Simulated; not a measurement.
Start from this file.

```
CELL_PARAMETERS angstrom
6.37571 0.00000 0.00000
0.00000 6.37571 0.00000
0.00000 0.00000 6.37571
ATOMIC_POSITIONS crystal
Na 0.00000 0.00000 0.00000
I 0.50000 0.00000 0.00000
Na 0.00000 0.50000 0.50000
I 0.50000 0.50000 0.50000
Na 0.50000 0.00000 0.50000
I 0.00000 0.00000 0.50000
Na 0.50000 0.50000 0.00000
I 0.00000 0.50000 0.00000
```

**What does this file describe?**

Its composition is NaI. Its lattice is face-centred cubic, its space group Fm-3m (No. 225). Prototype: rock salt (NaCl type). It has 8 atoms to the cell (4 Na, 4 I). The polyhedra are NaI6 octahedra; they share corners and edges. Each Na atom is coordinated by six I in an octahedral arrangement at 3.19 Å. Each I atom has six Na in an octahedral arrangement at 3.19 Å around it. The bonds build a three-dimensional framework.

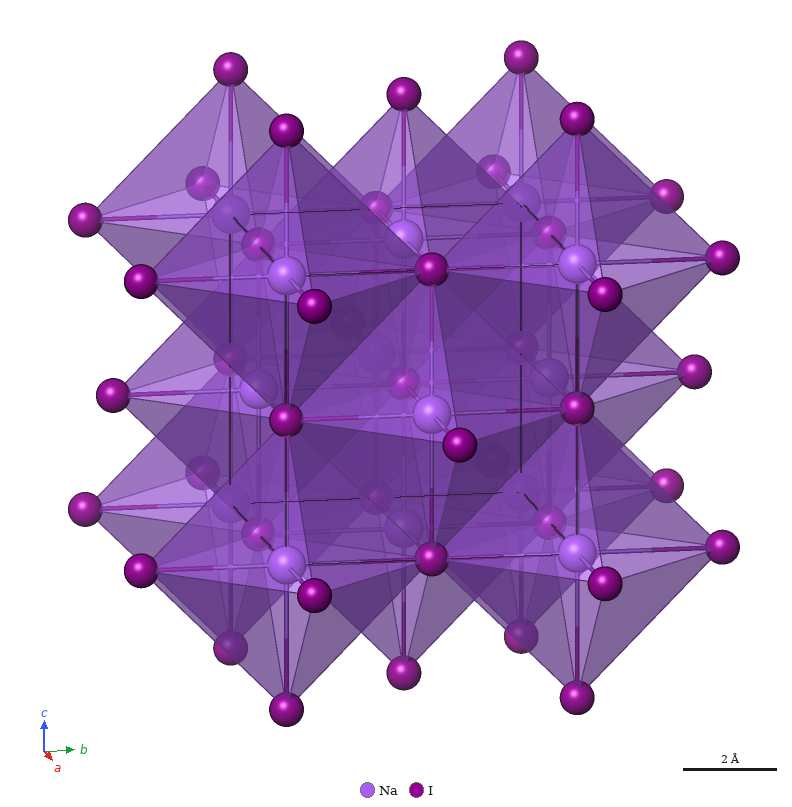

The image is a polyhedral drawing of a crystal, viewed slightly off an axis. Thin lines show the conventional unit cell, with boundary atoms drawn in all their periodic places. Some atoms of the next cells are drawn as well.

Provenance: a structure as deposited in the Crystallography Open Database. The cell was then strained or its atoms displaced on purpose. A calculation with the program used it as input.

Cost: the PBE single point behind this (2 atoms in its input) needed 1.9 s (wall time) on one thread of Arm Neoverse V1, with a peak memory of 0.3 GiB. Launch command: `dft run input.yaml --threads 1 --pin off --max-ram 2560MiB --backend cpu --events-out ev --progress --plain --runs-dir out`. The host was shared, so the time is rough. The program was a development build.
